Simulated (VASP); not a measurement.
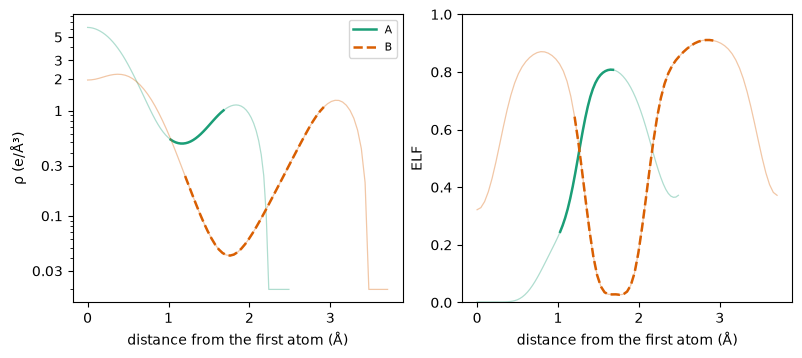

*Rb₂PdBr₆. Valence pseudo-density and ELF along straight lines between neighbouring atoms. Thin, pale parts lie inside the atomic spheres.*

Space group Fm-3m; a cell that goes back to a database of computed crystals (as listed there, or changed since), not necessarily the ambient phase.

All numbers below come from Kohn-Sham DFT of a periodic cell, PBE, VASP PAW PBE potentials, recommended in VASP.

The density is the valence pseudo-density of a PAW calculation; it isn't the true density close to the nuclei.

Which curve belongs to which contact (Pd–Br and Rb–Br)? The first atom named is at distance zero.

Curve A: Pd–Br (2.49 Å): the density is about 0.5 e/Å³ at the midpoint; the ELF is about 0.50 at the midpoint. Curve B: Rb–Br (3.71 Å): ρ at the midpoint is about 0.05 e/Å³; the ELF is about 0.05 at the midpoint: a largely ionic contact.

Time and hardware: the PBE single point behind this (9 atoms in its input) took 2 min of wall time on one MPI rank of Intel Xeon Platinum 8559C (Emerald Rapids). Launch command: `mpirun -np 1 vasp_std > vasp.out`. The host was shared, so the time is rough.
